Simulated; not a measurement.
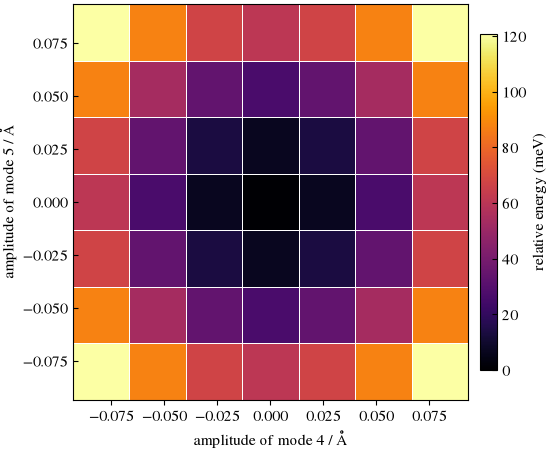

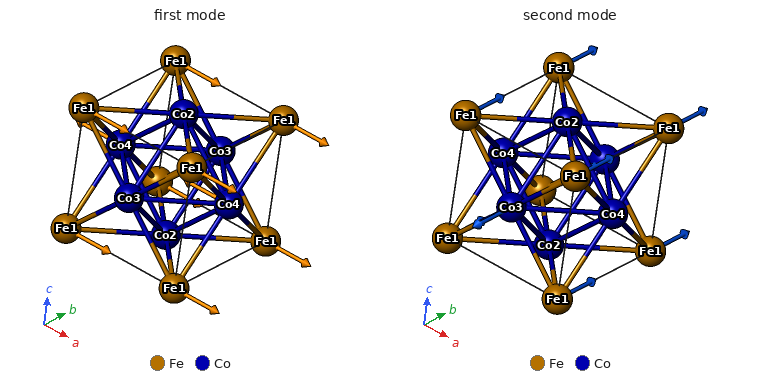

Energy landscape of FeCo₃ (Pm-3m, No. 221; 4 atoms in the cell). The energy is mapped over two normal modes frozen in (zone-centre modes of the 4-atom cell of this scan). The first coordinate is: amplitude of mode 4 (213 cm⁻¹), largest displacement; the second: amplitude of mode 5 (213 cm⁻¹), largest displacement. Nothing is relaxed (the cell and all other modes fixed). Grid: 7 × 7 points; 10 points were computed and 39 follow by symmetry. Points are written as (first, second). Energies: meV per cell, counted from the lowest grid point. The electronic state followed may not be the lowest one. Computed with an electronic-structure code, DFT LDA, scalar-relativistic, plane waves, PAW. Settings: cutoff 520 eV, k-mesh 12×12×12, gaussian smearing 0.15 eV, spin-polarised.

The picture shows one coloured cell a grid point. The second picture is the structure at the lowest point

> Where are the wells?

The lowest grid point is at (0.000 Å, 0.000 Å). It is the only kind of minimum in the scanned range. The highest grid point, (−0.080 Å, −0.080 Å), lies 121 meV above the lowest.

Time for the 10 points that were run: 27 min on 4 threads of Arm Neoverse N1, on a shared host.

PAW datasets: the set soft_1.
